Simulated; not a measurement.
# Geometry relaxation, with input and output: YbZn2P2 (part 1 of 2)

- system: YbZn2P2 (5 atoms in the cell)
- method: DFT, PBE, plane waves, PAW, no spin polarisation

The structure derives from an entry of the Crystallography Open Database. Figures and captions count atoms from 1; the log counts them from 0 in places.

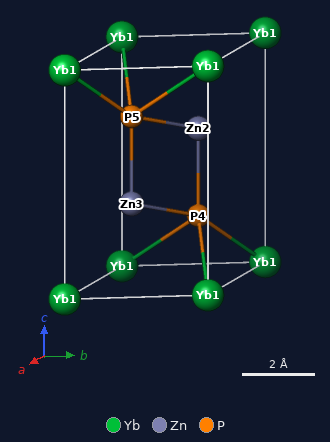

Fig. 1: The starting structure (ball-and-stick view of the cell of the calculation, seen slightly off an axis; atoms are numbered from 1 in the order of the input). An atom can appear more than once, as a periodic image.

### Input file
```yaml
crystal:
  lattice:
    - [4.0448896219, 2.9e-09, 0.0]
    - [-2.0224448135, 3.5029771667, 0.0]
    - [0.0, 0.0, 6.6375260655]
  atoms:
    - { symbol: Yb, position: [0.0, 0.0, 0.0] }
    - { symbol: Zn, position: [0.3333333333, 0.6666666667, 0.6375393872] }
    - { symbol: Zn, position: [0.6666666667, 0.3333333333, 0.3624606128] }
    - { symbol: P, position: [0.3333333333, 0.6666666667, 0.2564935164] }
    - { symbol: P, position: [0.6666666667, 0.3333333333, 0.7435064836] }
basis:
  ecutwfc: 420
kpoints:
  mp_grid: { grid: [4, 4, 3] }
hamiltonian:
  xc: pbe
scf:
  occupations: { method: gaussian, width: 0.05 }
  algorithm: direct_min
output:
  forces: true
  eigenvalues: true
  stress: true
relax:
  adjacent_minimum: "off"
  f_tol: 0.005
  max_steps: 80
  cell: { stress_tol: 0.05 }
```

Command:
```bash
dft run input.yaml --threads 8 --pin off --max-ram 14336MiB --backend cpu --events-out ev --progress --plain --runs-dir out
```

### Log
```
The last accepted step is kept in [file] (removed where the run ends without a failure and the disk answers)
Engine: dft, x86_64-unknown-linux-gnu
Pseudopotentials: kind: paw
Pseudopotential: Yb, paw, valence charge 24, recommended cutoff 420 eV (normal), Yb.paw
Pseudopotential: Zn, paw, valence charge 12, recommended cutoff 420 eV (normal), Zn.paw
Pseudopotential: P, paw, valence charge 5, recommended cutoff 420 eV (normal), P.paw
Functional definition: PBE
  parameter kappa = 0.804
  parameter beta = 0.06672455060314922
  exchange = pbe_x(kappa = kappa, mu = beta*pi^2/3)
  correlation = pbe_c(beta = beta)
Crystal: 5 atoms, lattice volume = 94.048 Å³
Basis set: ecut = 420 eV, 1811 PW (Γ), exchange–correlation on 60×60×90 points (8 copies of the dense FFT grid, shifted against one another)
Bands: 35, of which v1, the nominal top of the filled ones, is band 29 counted from 1 (28 counted from 0)
Symmetry: 12 space group operations
Space group: P-3m1 (ITA 164), of the structure as read, at distance tolerance 4.5e-5 Å
k-points: 9 of 48
Non-local potential: Yb, projectors of the file, l = 0: 3, l = 1: 2, l = 2: 2, l = 3: 3
Non-local potential: Zn, projectors of the file, l = 0: 2, l = 1: 2, l = 2: 3, l = 3: 1
Non-local potential: P, projectors of the file, l = 0: 2, l = 1: 2, l = 2: 2
PAW form: soft (Blöchl's): semilocal exchange-correlation on the pseudo side does not see the compensation charge
PAW one-centre angular grid: Yb, 590 points (default); XC on 64 Gauss nodes
PAW one-centre angular grid: Zn, 590 points (default); XC on 64 Gauss nodes
PAW one-centre angular grid: P, 110 points (default); XC on 64 Gauss nodes
Initial density: superposition of atomic densities (neutral atoms: chi_scale 0, normalization atom), corrected by the library's trained network
Initial wavefunctions: pseudopotential atomic-orbital guess
Functional: x = pbe(κ = 0.804, μ = 0.2195149727645171), c = pbe(β = 0.06672455060314922)
SCF iter   1: F=—  HF=-21947.929281 eV  |F-HF|=—  |Δ(HF+E_count)|=         —  Δρ=2.26e-3  dr2=5.23e-3  ethr=1.77e-3  ⟨swp⟩=7.0  Hψ=1459  notcnv=0
preconditioner: auto → LDOS  [insulator: Δε(μ)=0.080 eV  Ē_g=9.754 eV  σ=0.050 eV  W_gap=0.71  n_scr=22 (ndim 8)  ℏωp=28.7 eV  f_vac=0.017  D(μ)=0.91/eV (n_scr^D=2)  ε∞_Penn≈9.6  β→1.0]
SCF iter   2: F=—  HF=-21947.928093 eV  |F-HF|=—  |Δ(HF+E_count)|=   1.19e-3  Δρ=1.79e-3  dr2=3.36e-3  ethr=9.01e-6  ⟨swp⟩=5.6  Hψ=959  notcnv=0  defer=6
iter 3 solved again at ethr=1.10e-7 eV; its pass at ethr=5.79e-6 eV (dr2=6.40e-5 eV) is discarded
SCF iter   3: F=—  HF=-21947.927585 eV  |F-HF|=—  |Δ(HF+E_count)|=   5.08e-4  Δρ=2.07e-4  dr2=1.02e-4  ethr=1.10e-7  ⟨swp⟩=4.9  Hψ=1624  notcnv=0  defer=2
eigensolver tolerance schedule calibrated: the retry pair's looser diagonalisation under-reported the residual by θ = 0.37 (0.22/decade); ethr = c·dr2/N_el runs at the constant in force after the calibration composes with the one it found (an armed cap, an earlier calibration), c = 2.1e-2
SCF iter   4: F=—  HF=-21947.927557 eV  |F-HF|=—  |Δ(HF+E_count)|=   2.78e-5  Δρ=3.28e-5  dr2=2.48e-6  ethr=3.77e-8  ⟨swp⟩=3.3  Hψ=649  notcnv=0
SCF iter   5: F=—  HF=-21947.927557 eV  |F-HF|=—  |Δ(HF+E_count)|=   5.07e-7  Δρ=8.21e-6  dr2=1.25e-7  ethr=9.19e-10  ⟨swp⟩=4.9  Hψ=1029  notcnv=0
SCF iter   6: F=-21947.927557 eV  HF=-21947.927557 eV  |F-HF|=2.37e-8  |Δ(HF+E_count)|=   3.54e-8  Δρ=4.96e-6  dr2=1.52e-8  ethr=4.62e-11  ⟨swp⟩=4.1  Hψ=903  notcnv=0
SCF 1 converged in 6 iterations: F = -21947.927557 eV  dr2 = 1.52e-8
  Residual-converged pass: ⟨swp⟩=3.3  Hψ=759  notcnv=0  max |occ|·‖R‖ = 6.4e-6 eV (tolerance 6.7e-6 eV)  dr2=1.53e-8  dr2_onsite=1.13e-8  max |Δocc| = 4.1e-12
  greatest PAW one-centre occupation: 0.996 electrons in one spin orbital (limit 2), on the Yb atom at site 0 (counted from 0), in its partial waves of l = 0
relax step   1: F+E_penalty+E_count = -21947.92755682 eV  Δ(F+E_penalty+E_count) = +0.000e0 eV  max|allowed force component| = 2.062e-2 eV/Å  Δτ_max = 0.0000 Å  P = +0.024 GPa  Ω = 94.048 Å³  (6 SCF iters, dr2 threshold 1.00e-7 eV, accepted)
Crystal: 5 atoms, lattice volume = 93.661 Å³
Basis set: ecut = 420 eV, 1809 PW (Γ), exchange–correlation on 60×60×90 points (8 copies of the dense FFT grid, shifted against one another)
Initial density: handed on by an earlier stage of this run
Initial wavefunctions: those handed on with the density
iter 1 solved again at ethr=3.57e-6 eV; its pass at ethr=1.00e-1 eV (dr2=2.07e-3 eV) is discarded
SCF iter   1: F=—  HF=-21947.930100 eV  |F-HF|=—  |Δ(HF+E_count)|=         —  Δρ=1.66e-3  dr2=3.43e-3  ethr=3.57e-6  ⟨swp⟩=10.6  Hψ=2114  notcnv=1
preconditioner: auto → LDOS  [insulator: Δε(μ)=0.102 eV  Ē_g=9.740 eV  σ=0.050 eV  W_gap=0.82  n_scr=22 (ndim 8)  ℏωp=28.7 eV  f_vac=0.016  D(μ)=0.66/eV (n_scr^D=2)  ε∞_Penn≈9.7  β→1.0]
SCF iter   2: F=—  HF=-21947.929790 eV  |F-HF|=—  |Δ(HF+E_count)|=   3.11e-4  Δρ=1.28e-3  dr2=1.43e-3  ethr=3.57e-6  ⟨swp⟩=4.8  Hψ=871  notcnv=0
iter 3 solved again at ethr=2.66e-8 eV; its pass at ethr=2.47e-6 eV (dr2=1.54e-5 eV) is discarded
SCF iter   3: F=—  HF=-21947.929293 eV  |F-HF|=—  |Δ(HF+E_count)|=   4.97e-4  Δρ=1.19e-4  dr2=2.30e-5  ethr=2.66e-8  ⟨swp⟩=4.2  Hψ=1346  notcnv=0
eigensolver tolerance schedule calibrated: the retry pair's looser diagonalisation under-reported the residual by θ = 0.33 (0.17/decade); ethr = c·dr2/N_el runs at the constant in force after the calibration composes with the one it found (an armed cap, an earlier calibration), c = 3.6e-2
SCF iter   4: F=-21947.929284 eV  HF=-21947.929284 eV  |F-HF|=2.74e-7  |Δ(HF+E_count)|=   8.36e-6  Δρ=1.29e-5  dr2=8.45e-8  ethr=1.42e-8  ⟨swp⟩=3.4  Hψ=636  notcnv=0
SCF 2 converged in 4 iterations: F = -21947.929284 eV  dr2 = 8.45e-8
  Residual-converged pass: ⟨swp⟩=4.1  Hψ=1084  notcnv=0  max |occ|·‖R‖ = 1.4e-5 eV (tolerance 1.5e-5 eV)  dr2=1.31e-7  dr2_onsite=2.05e-7  max |Δocc| = 5.3e-9
relax step   2: F+E_penalty+E_count = -21947.92928397 eV  Δ(F+E_penalty+E_count) = -1.727e-3 eV  max|allowed force component| = 3.971e-2 eV/Å  Δτ_max = 0.0105 Å  P = +0.189 GPa  Ω = 93.661 Å³  energy of the carried Pulay correction = +1.743e-4 eV  (4 SCF iters, dr2 threshold 5.00e-7 eV, accepted)
Crystal: 5 atoms, lattice volume = 93.904 Å³
iter 1 solved again at ethr=7.78e-7 eV; its pass at ethr=1.00e-1 eV (dr2=4.51e-4 eV) is discarded
SCF iter   1: F=—  HF=-21947.929828 eV  |F-HF|=—  |Δ(HF+E_count)|=         —  Δρ=5.13e-4  dr2=5.64e-4  ethr=7.78e-7  ⟨swp⟩=9.3  Hψ=1998  notcnv=1
preconditioner: auto → LDOS  [insulator: Δε(μ)=0.095 eV  Ē_g=9.752 eV  σ=0.050 eV  W_gap=0.78  n_scr=22 (ndim 8)  ℏωp=28.7 eV  f_vac=0.017  D(μ)=0.83/eV (n_scr^D=2)  ε∞_Penn≈9.6  β→1.0]
SCF iter   2: F=—  HF=-21947.929759 eV  |F-HF|=—  |Δ(HF+E_count)|=   6.92e-5  Δρ=3.34e-4  dr2=1.89e-4  ethr=7.78e-7  ⟨swp⟩=4.4  Hψ=810  notcnv=0
iter 3 solved again at ethr=2.49e-9 eV; its pass at ethr=3.25e-7 eV (dr2=1.45e-6 eV) is discarded
SCF iter   3: F=—  HF=-21947.929697 eV  |F-HF|=—  |Δ(HF+E_count)|=   6.25e-5  Δρ=3.79e-5  dr2=2.27e-6  ethr=2.49e-9  ⟨swp⟩=4.6  Hψ=1522  notcnv=0
eigensolver tolerance schedule calibrated: the retry pair's looser diagonalisation under-reported the residual by θ = 0.36 (0.17/decade); ethr = c·dr2/N_el runs at the constant in force after the calibration composes with the one it found (an armed cap, an earlier calibration), c = 3.4e-2
SCF iter   4: F=—  HF=-21947.929696 eV  |F-HF|=—  |Δ(HF+E_count)|=   8.76e-7  Δρ=6.53e-6  dr2=4.98e-8  ethr=1.33e-9  ⟨swp⟩=4.0  Hψ=646  notcnv=0
SCF iter   5: F=-21947.929696 eV  HF=-21947.929696 eV  |F-HF|=2.97e-9  |Δ(HF+E_count)|=   3.78e-9  Δρ=1.33e-6  dr2=2.44e-9  ethr=2.91e-11  ⟨swp⟩=4.0  Hψ=937  notcnv=0
SCF 3 converged in 5 iterations: F = -21947.929696 eV  dr2 = 2.44e-9
  Residual-converged pass: ⟨swp⟩=3.4  Hψ=629  notcnv=0  max |occ|·‖R‖ = 7.2e-6 eV (tolerance 7.3e-6 eV)  dr2=2.42e-9  dr2_onsite=9.19e-10  max |Δocc| = 3.0e-12
relax step   3: F+E_penalty+E_count = -21947.92969562 eV  Δ(F+E_penalty+E_count) = -4.116e-4 eV  max|allowed force component| = 1.711e-2 eV/Å  Δτ_max = 0.0044 Å  P = +0.048 GPa  Ω = 93.904 Å³  energy of the carried Pulay correction = +6.496e-5 eV  (5 SCF iters, dr2 threshold 1.20e-7 eV, accepted)
Crystal: 5 atoms, lattice volume = 94.005 Å³
iter 1 solved again at ethr=4.73e-7 eV; its pass at ethr=1.00e-1 eV (dr2=2.74e-4 eV) is discarded
SCF iter   1: F=—  HF=-21947.929754 eV  |F-HF|=—  |Δ(HF+E_count)|=         —  Δρ=2.18e-4  dr2=6.91e-5  ethr=4.73e-7  ⟨swp⟩=7.1  Hψ=1777  notcnv=0
preconditioner: auto → LDOS  [insulator: Δε(μ)=0.092 eV  Ē_g=9.745 eV  σ=0.050 eV  W_gap=0.76  n_scr=22 (ndim 8)  ℏωp=28.7 eV  f_vac=0.017  D(μ)=0.86/eV (n_scr^D=2)  ε∞_Penn≈9.6  β→1.0]
SCF iter   2: F=—  HF=-21947.929746 eV  |F-HF|=—  |Δ(HF+E_count)|=   8.33e-6  Δρ=1.26e-4  dr2=2.38e-5  ethr=1.19e-7  ⟨swp⟩=4.0  Hψ=828  notcnv=0
iter 3 solved again at ethr=2.17e-9 eV; its pass at ethr=4.11e-8 eV (dr2=1.26e-6 eV) is discarded
SCF iter   3: F=—  HF=-21947.929739 eV  |F-HF|=—  |Δ(HF+E_count)|=   6.67e-6  Δρ=4.34e-5  dr2=1.97e-6  ethr=2.17e-9  ⟨swp⟩=4.3  Hψ=1367  notcnv=0
eigensolver tolerance schedule calibrated: the retry pair's looser diagonalisation under-reported the residual by θ = 0.36 (0.28/decade); ethr = c·dr2/N_el runs at the constant in force after the calibration composes with the one it found (an armed cap, an earlier calibration), c = 1.3e-2
SCF iter   4: F=-21947.929738 eV  HF=-21947.929738 eV  |F-HF|=7.11e-9  |Δ(HF+E_count)|=   6.90e-7  Δρ=2.45e-6  dr2=6.05e-9  ethr=4.27e-10  ⟨swp⟩=3.2  Hψ=636  notcnv=0
SCF 4 converged in 4 iterations: F = -21947.929738 eV  dr2 = 6.05e-9
  Residual-converged pass: ⟨swp⟩=4.2  Hψ=1081  notcnv=0  max |occ|·‖R‖ = 3.1e-6 eV (tolerance 3.2e-6 eV)  dr2=9.09e-9  dr2_onsite=2.29e-9  max |Δocc| = 3.4e-10
relax step   4: F+E_penalty+E_count = -21947.92973833 eV  Δ(F+E_penalty+E_count) = -4.271e-5 eV  max|allowed force component| = 7.946e-3 eV/Å  Δτ_max = 0.0040 Å  P = -0.030 GPa  Ω = 94.005 Å³  energy of the carried Pulay correction = +1.955e-5 eV  (4 SCF iters, dr2 threshold 2.29e-8 eV, accepted)
Crystal: 5 atoms, lattice volume = 93.927 Å³
iter 1 solved again at ethr=2.86e-7 eV; its pass at ethr=1.00e-1 eV (dr2=1.66e-4 eV) is discarded
SCF iter   1: F=—  HF=-21947.929763 eV  |F-HF|=—  |Δ(HF+E_count)|=         —  Δρ=1.82e-4  dr2=3.53e-5  ethr=2.86e-7  ⟨swp⟩=8.9  Hψ=1653  notcnv=1
preconditioner: auto → LDOS  [insulator: Δε(μ)=0.088 eV  Ē_g=9.747 eV  σ=0.050 eV  W_gap=0.74  n_scr=22 (ndim 8)  ℏωp=28.7 eV  f_vac=0.017  D(μ)=0.90/eV (n_scr^D=2)  ε∞_Penn≈9.7  β→1.0]
SCF iter   2: F=—  HF=-21947.929765 eV  |F-HF|=—  |Δ(HF+E_count)|=   2.22e-6  Δρ=1.43e-4  dr2=1.82e-5  ethr=6.09e-8  ⟨swp⟩=4.0  Hψ=820  notcnv=0
iter 3 solved again at ethr=2.02e-9 eV; its pass at ethr=3.14e-8 eV (dr2=1.17e-6 eV) is discarded
SCF iter   3: F=—  HF=-21947.929758 eV  |F-HF|=—  |Δ(HF+E_count)|=   6.93e-6  Δρ=4.34e-5  dr2=1.95e-6  ethr=2.02e-9  ⟨swp⟩=4.8  Hψ=1308  notcnv=0
eigensolver tolerance schedule calibrated: the retry pair's looser diagonalisation under-reported the residual by θ = 0.40 (0.33/decade); ethr = c·dr2/N_el runs at the constant in force after the calibration composes with the one it found (an armed cap, an earlier calibration), c = 8.9e-3
SCF iter   4: F=—  HF=-21947.929758 eV  |F-HF|=—  |Δ(HF+E_count)|=   3.13e-7  Δρ=2.38e-6  dr2=1.42e-8  ethr=3.00e-10  ⟨swp⟩=3.2  Hψ=643  notcnv=0
SCF iter   5: F=-21947.929758 eV  HF=-21947.929758 eV  |F-HF|=1.16e-10  |Δ(HF+E_count)|=   3.42e-9  Δρ=3.77e-7  dr2=1.27e-10  ethr=2.19e-12  ⟨swp⟩=5.1  Hψ=1108  notcnv=0
SCF 5 converged in 5 iterations: F = -21947.929758 eV  dr2 = 1.27e-10
  Residual-converged pass: ⟨swp⟩=2.9  Hψ=582  notcnv=0  max |occ|·‖R‖ = 1.3e-6 eV (tolerance 1.3e-6 eV)  dr2=1.22e-10  dr2_onsite=4.12e-11  max |Δocc| = 7.7e-13
relax step   5: F+E_penalty+E_count = -21947.92975782 eV  Δ(F+E_penalty+E_count) = -1.948e-5 eV  max|allowed force component| = 1.298e-2 eV/Å  Δτ_max = 0.0021 Å  P = +0.050 GPa  Ω = 93.927 Å³  energy of the carried Pulay correction = +5.421e-5 eV  (5 SCF iters, dr2 threshold 3.95e-9 eV, rejected (line search))
Crystal: 5 atoms, lattice volume = 93.976 Å³
iter 1 solved again at ethr=1.11e-7 eV; its pass at ethr=1.00e-1 eV (dr2=6.43e-5 eV) is discarded
SCF iter   1: F=—  HF=-21947.929764 eV  |F-HF|=—  |Δ(HF+E_count)|=         —  Δρ=1.13e-4  dr2=1.51e-5  ethr=1.11e-7  ⟨swp⟩=7.7  Hψ=1652  notcnv=1
preconditioner: auto → LDOS  [insulator: Δε(μ)=0.094 eV  Ē_g=9.746 eV  σ=0.050 eV  W_gap=0.77  n_scr=22 (ndim 8)  ℏωp=28.7 eV  f_vac=0.017  D(μ)=0.84/eV (n_scr^D=2)  ε∞_Penn≈9.7  β→1.0]
SCF iter   2: F=—  HF=-21947.929765 eV  |F-HF|=—  |Δ(HF+E_count)|=   7.76e-7  Δρ=8.87e-5  dr2=7.59e-6  ethr=2.60e-8  ⟨swp⟩=4.0  Hψ=796  notcnv=0
iter 3 solved again at ethr=1.01e-9 eV; its pass at ethr=1.31e-8 eV (dr2=5.85e-7 eV) is discarded
SCF iter   3: F=—  HF=-21947.929762 eV  |F-HF|=—  |Δ(HF+E_count)|=   2.75e-6  Δρ=3.35e-5  dr2=1.02e-6  ethr=1.01e-9  ⟨swp⟩=4.8  Hψ=1307  notcnv=0
eigensolver tolerance schedule calibrated: the retry pair's looser diagonalisation under-reported the residual by θ = 0.42 (0.38/decade); ethr = c·dr2/N_el runs at the constant in force after the calibration composes with the one it found (an armed cap, an earlier calibration), c = 6.9e-3
SCF iter   4: F=—  HF=-21947.929762 eV  |F-HF|=—  |Δ(HF+E_count)|=   1.92e-7  Δρ=1.97e-6  dr2=6.73e-9  ethr=1.21e-10  ⟨swp⟩=3.1  Hψ=652  notcnv=0
SCF iter   5: F=—  HF=-21947.929762 eV  |F-HF|=—  |Δ(HF+E_count)|=   1.32e-9  Δρ=3.05e-7  dr2=9.38e-11  ethr=1.18e-12 (applied; sched 1.00e-12)  ⟨swp⟩=5.2  Hψ=1123  notcnv=0
SCF iter   6: F=-21947.929762 eV  HF=-21947.929762 eV  |F-HF|=1.46e-11  |Δ(HF+E_count)|=  2.18e-11  Δρ=7.45e-8  dr2=3.45e-12  ethr=1.00e-12  ⟨swp⟩=2.0  Hψ=577  notcnv=0
SCF 6 converged in 6 iterations: F = -21947.929762 eV  dr2 = 3.45e-12
  Residual-converged pass: ⟨swp⟩=4.0  Hψ=1040  notcnv=0  max |occ|·‖R‖ = 1.3e-7 eV (tolerance 1.5e-7 eV)  dr2=8.89e-12  dr2_onsite=1.56e-11  max |Δocc| = 8.1e-13
relax step   6: F+E_penalty+E_count = -21947.92976226 eV  Δ(F+E_penalty+E_count) = -2.393e-5 eV  max|allowed force component| = 4.708e-5 eV/Å  Δτ_max = 0.0009 Å  P = -0.000 GPa  Ω = 93.976 Å³  energy of the carried Pulay correction = +3.236e-5 eV  (6 SCF iters, accepted)
Initial wavefunctions: pseudopotential atomic-orbital guess (no wavefunctions were taken with the density)
iter 1 solved again at ethr=1.43e-5 eV; its pass at ethr=1.00e-1 eV (dr2=8.31e-3 eV) is discarded
```

Cost: the run behind this (5 atoms in its input) took 11 s (wall time) on 8 threads of AMD EPYC 7R43 (Zen 3), with a peak memory of 0.57 GiB. The host was shared with other jobs. The program was a development build.
